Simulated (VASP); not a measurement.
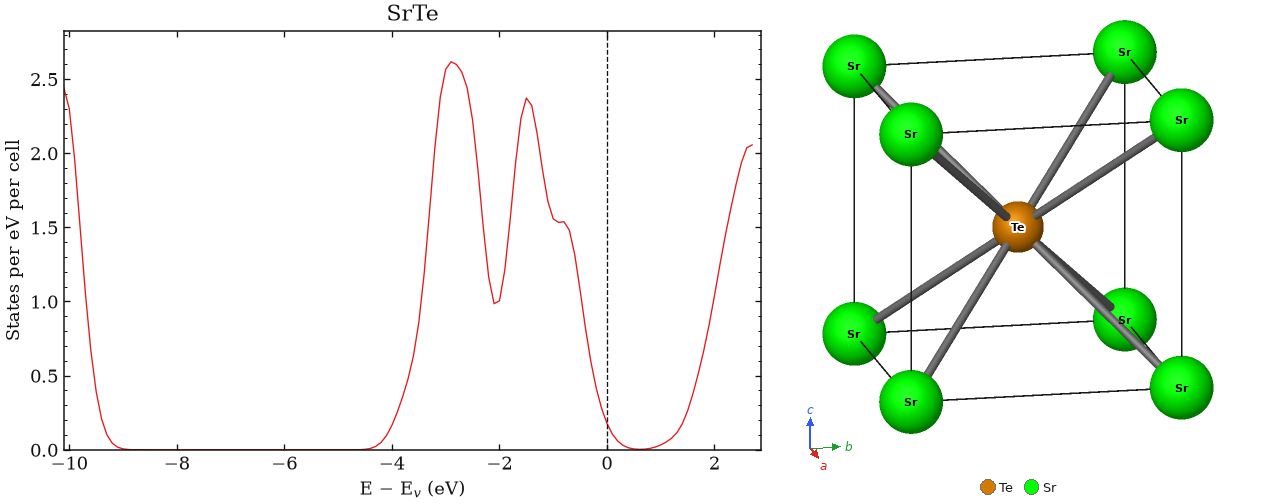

Density of states, beside the structure. Energies are counted from the top of the valence band. The DOS curve is built from the levels of the k mesh with Gaussians 0.55 eV wide, which also blur the band edges; ripples of that width can come from the mesh.

Calculation on CsCl-type SrTe, space group Pm-3m, 2 atoms in the cell; cubic a = 4.088 Å.

Level of theory: TB-mBJ, VASP PAW PBE potentials, release 64 (Te, Sr_sv), no spin polarisation, no spin-orbit coupling, 6×6×6 k mesh, 520 eV cutoff, Gaussian smearing of 0.02 eV; code VASP 6.6.1.

**Metal or insulator, going by the density of states?**

There is a gap; over the k points computed it is 1.24 eV (direct to within 0.02 eV).

The PAW data sets were made with another functional. Spin-orbit coupling is left out, which matters for Te. This is a model potential built to give gaps, with no total energy. The usual form of SrTe is rocksalt. The cell was derived from a database entry in an earlier step, so it needn't be the measured one.

The TB-mBJ band structure behind this (2 atoms in its input) took 77 s (wall time) on one MPI rank of Intel Xeon 6975P-C (Granite Rapids). Command: `mpirun -np 1 vasp_std > vasp.out`. The host was shared, so the time is rough.
